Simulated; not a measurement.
System: GaN, space group P6_3mc (No. 186).

Input of the run:
```
crystal:
  lattice:
    - [3.2184275448, 0.0, 0.0]
    - [-1.6092137724, 2.7872400141, 0.0]
    - [0.0, 0.0, 5.2430821301]
  atoms:
    - { symbol: Ga, position: [0.3333333333, 0.6666666667, 0.9991245061] }
    - { symbol: Ga, position: [0.6666666667, 0.3333333333, 0.4991245061] }
    - { symbol: "N", position: [0.3333333333, 0.6666666667, 0.3758754939] }
    - { symbol: "N", position: [0.6666666667, 0.3333333333, 0.8758754939] }
basis:
  ecutwfc: 420
kpoints:
  mp_grid: { grid: [12, 12, 6] }
hamiltonian:
  xc: pbe
scf:
  occupations: { method: fixed }
output:
  forces: true
  stress: true
  eigenvalues: true
  polarization: {}
elastic:
  mode: relaxed_ion
  stencil: two_point
```

Run as:
```bash
dft run input.yaml --threads 1 --pin off --max-ram 2560MiB --backend cpu --events-out ev --progress --plain --runs-dir out
```

Method: proper piezoelectric stress tensor of an insulator from Berry phases at small strains, Voigt columns xx yy zz yz xz xy, Cartesian axes of the cell vectors; plane waves with PAW datasets, Γ-centred k mesh. Level: PBE, no spin polarisation.

- wave cutoff: 420 eV
- k mesh: 12×12×6
- occupations: fixed
- pressure: 0 GPa
- ions: relaxed
- strain amplitude: 0.002

Describe the result: the piezoelectric tensor e in Voigt notation.

The largest component is e33 = 0.581 C/m². Five components exceed 1 % of the largest: e15 = −0.220, e24 = −0.220, e31 = −0.339, e32 = −0.339, e33 = 0.581 C/m².

```tsv
	xx	yy	zz	yz	xz	xy
x	0.000	0.000	0.000	0.000	-0.220	0.000
y	0.000	0.000	0.000	-0.220	0.000	0.000
z	-0.339	-0.339	0.581	0.000	0.000	0.000
```

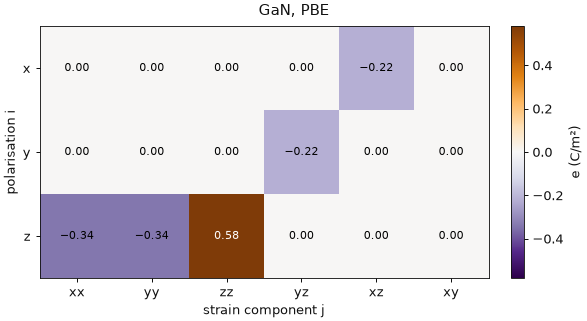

Timing: the PBE elastic-constant run behind this (4 atoms in its input) took 9.3 min of wall time on one thread of Intel Xeon Platinum 8259CL (Skylake/Cascade Lake), with a peak memory of 0.68 GiB. The host was shared, so the time is rough. The program was a development build.
